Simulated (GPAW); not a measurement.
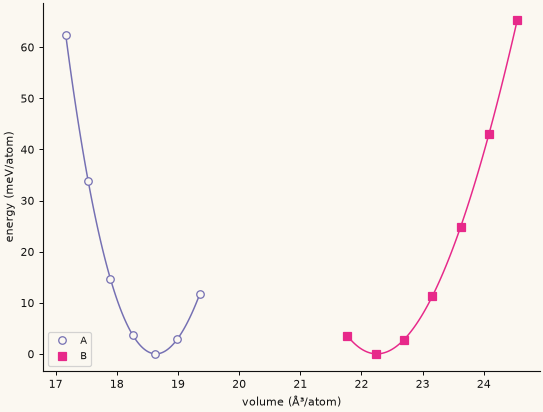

The figure compares two calculations of the energy against volume, each curve from its own zero. The first is for HfS₂, space group P-3m1 (No. 164).

The cell holds 3 atoms.

Method: PAW DFT in plane waves, on a grid or in atomic orbitals, no spin polarisation; energies at scaled volumes of the given cell, shape and fractions fixed, counted from the fit's minimum, third-order Birch-Murnaghan fit (GPAW 26.7.0). Level: LDA.

k mesh 7×7×4; occupations Fermi–Dirac; smearing width 0.05 eV; potentials GPAW PAW data sets (gpaw data 1.2.1); wave cutoff 600 eV; program settings basis pw.

In the second, Hf is replaced by Pt on all its sites, which gives PtS₂ in the same structure.

**Which of A and B is the second calculation, and what did the change do?**

A. The equilibrium volume falls from 22.25 to 18.64 Å³/atom (−16 %) and the bulk modulus rises from 104 to 146 GPa (+40 %).

For HfS₂, limits of the calculation: the atomic fractions, and in a volume scan the shape, are frozen while scaling, which makes layered, chain and framework solids too stiff.

For PtS₂, limits of the calculation: spin-orbit coupling left out, heavy elements; the atomic fractions, and in a volume scan the shape, are frozen while scaling, which makes layered, chain and framework solids too stiff.

V0 and the bulk modulus come from third-order Birch–Murnaghan fits.

Of two timed runs behind this (LDA equation of state; inputs of 3 atoms), the shorter needed 2.5 min of wall time and the longer 3.1 min, on one thread of Arm Neoverse V2 or Intel Xeon Platinum 8488C (Sapphire Rapids). The hosts were shared with other jobs.
